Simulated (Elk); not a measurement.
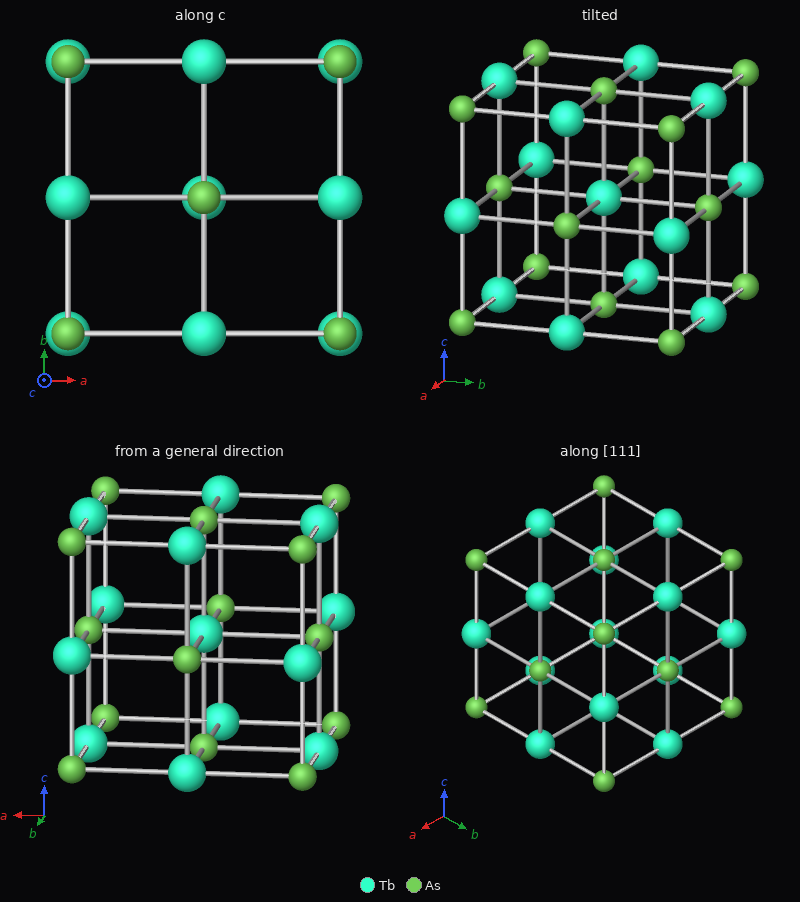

An orthographic ball-and-stick view of the structure, along the c axis, slightly off an axis, from a general direction and along [111]. The outline marks the conventional unit cell.

Cell parameters: a = 5.721 Å, b = 5.721 Å, c = 5.721 Å, α = 90.00°, β = 90.00°, γ = 90.00°.

Connected in the drawing: As–Tb up to 3.60 Å (cut-off distances).

### What composition does the cell have?

TbAs. The cell holds 4 Tb, 4 As, counting shared atoms by their share.

### What lies around Tb?

Six As in an octahedral arrangement at about 2.9 Å.

### How do the bonded atoms link up through the crystal?

The bonds build a three-dimensional framework.

Origin of the cell: a structure listed in the Materials Project. The cell was then strained or its atoms displaced on purpose. It went into a calculation with Elk.

The Elk run behind this (2 atoms in its input) needed 5 min of wall time on one thread (processor not recorded).
